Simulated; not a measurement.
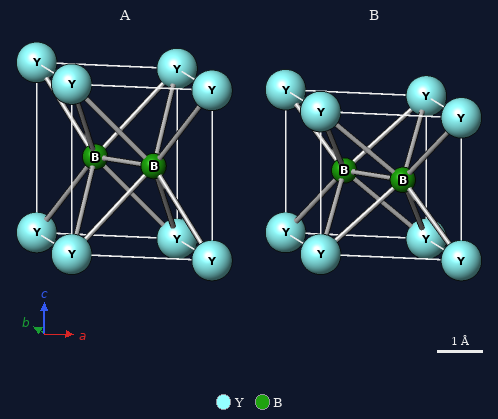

Two geometries of crystalline YB₂ (a generated structure, set up in P6/mmm) (coarse preliminary run), drawn at one scale. One is the start of a relaxation, the other its converged end. Style: ball-and-stick. Shown: the cell of the calculation, slightly off an axis.

These are results of DFT PBEsol, scalar-relativistic, plane waves, PAW, not measurements. Settings: plane-wave cutoff 420 eV; k-point mesh 6 × 6 × 6; occupations gaussian; smearing width 0.1 eV; no spin polarisation; cell and atoms relaxed; force threshold 0.05 eV/Å; at most 60 steps.

Question: Which one is relaxed?

Answer: Structure A is the relaxed one. Case: Cr → Y on all its sites, cell and atoms relaxed. The atoms keep their places relative to the cell (all moves are under 0.005 Å). Cell: a = b 3.271 → 3.263 Å (−0.3 %), c 3.223 → 3.843 Å (+19.2 %). Volume +18.6 %. Near-neighbour distances that change, for instance: Y–Y 3.223 → 3.843 Å, B–Y 2.483 → 2.691 Å, Y–Y 3.271 → 3.263 Å, B–B 1.889 → 1.884 Å. The space group stays P6/mmm (No. 191). After 5 accepted moves (7 points after the start) the energy has fallen by 1.247 eV per cell of the calculation. All forces vanish by symmetry, so only the cell relaxes. Pressure: 42.39 GPa at the start and 0.04 GPa at the end. At 2 points the geometry stayed and the basis and grid were re-selected for the new cell (energy shift of 18.4 meV per cell of the calculation at most each time). Cost: 7.7 s on 1 thread of Arm Neoverse V1, on a shared host, peak memory 0.29 GiB.
